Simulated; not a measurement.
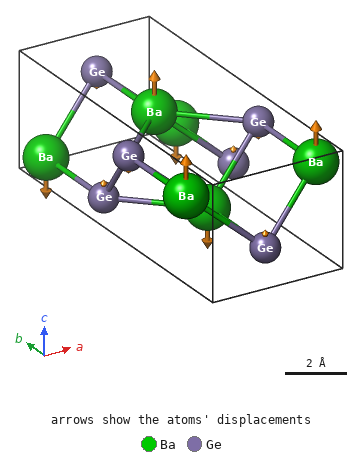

The lowest optical mode of solid BaGe, space group Cmcm (No. 63), at the zone centre. Displacements are drawn as orange arrows; their common scale and sign are arbitrary. Style: ball-and-stick. Shown: the conventional cell (2 times the calculation's cell), from a free direction. Lengths and directions refer to the drawn axes.

All numbers below come from an electronic-structure code, DFT PBE, scalar-relativistic, plane waves, PAW.

Input file:
```yaml
crystal:
  lattice:
    - [2.5317865179, -6.1263282419, 0.0]
    - [2.5317865179, 6.1263282419, 0.0]
    - [0.0, 0.0, 4.3277208009]
  atoms:
    - { symbol: Ba, position: [0.8623793701, 0.1376206299, 0.75] }
    - { symbol: Ba, position: [0.1376206299, 0.8623793701, 0.25] }
    - { symbol: Ge, position: [0.564191744, 0.435808256, 0.75] }
    - { symbol: Ge, position: [0.435808256, 0.564191744, 0.25] }
basis:
  ecutwfc: 420
kpoints:
  mp_grid: { grid: [10, 10, 10] }
hamiltonian:
  xc: pbe
scf:
  occupations: { method: fermi_dirac, width: 0.15 }
output:
  eigenvalues: true
phonons:
  method: dfpt
  eigenvectors: true
```

The frequencies depend somewhat on the k-mesh and the smearing.

Is this crystal at a minimum with respect to the drawn distortion?

Answer. Yes: this softest mode has a real frequency, and so have all others here. That speaks for this wave vector alone: the rest of the zone isn't judged here. This is the B₃g mode at 69 cm⁻¹, the lowest optical level, Raman-active by symmetry. All motion is along c; atoms of one kind move against one another, with no net shift of any sublattice; the kinetic energy is shared as Ba 97 %, Ge 3 %.

Time and hardware: the PBE phonon run behind this took 3.3 min of wall time on 2 threads (processor not recorded). The program was a development build.
